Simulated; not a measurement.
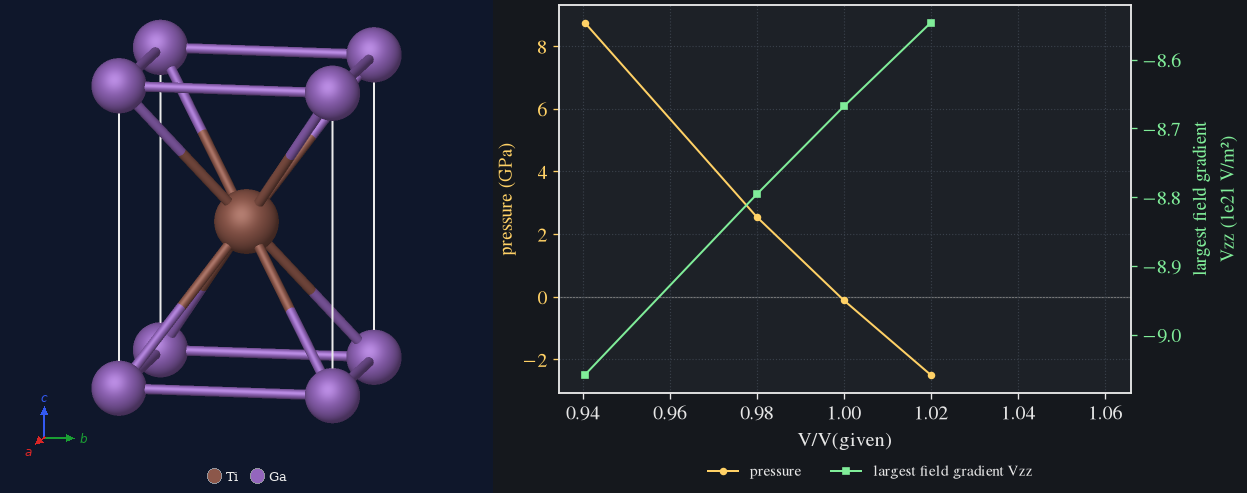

The plot gives the computed pressure and largest field gradient Vzz against V/V(given) for TiGa, space group P4/mmm (No. 123). The conventional cell is drawn beside the plot.

Cell as given: a = 2.796 Å, b = 2.796 Å, c = 3.953 Å, α = 90.00°, β = 90.00°, γ = 90.00°; 2 atoms.

How it was computed, with an electronic-structure code: periodic Kohn-Sham DFT of a crystal at fixed atoms, scaled to the stated factor times the given cell; pressure positive in compression. Level: r2SCAN.

method frozen-core PAW; relativity scalar; k mesh 15×15×10; occupations Fermi–Dirac; smearing width 0.05 eV; wave cutoff 500 eV; PAW set soft_2.

V(given) is 15.45 Å³/atom.

The point at V/V(given) 1.060 is left out of the plot. What does the calculation give there?

| V/V(given) | pressure (GPa) | largest field gradient Vzz (1e21 V/m²) |
| --- | --- | --- |
| 1.060 | −6.6 | −8.317 |

Note: PAW files made with PBE; no gap: field gradients move with the k mesh; the atomic fractions, and in a volume scan the shape, are frozen while scaling, which makes layered, chain and framework solids too stiff.

Time and hardware: 5 timed runs behind this (inputs of 2 atoms) took 14 to 28 s of wall time each (median 16 s), on one thread (processor not recorded). The program was a development build.
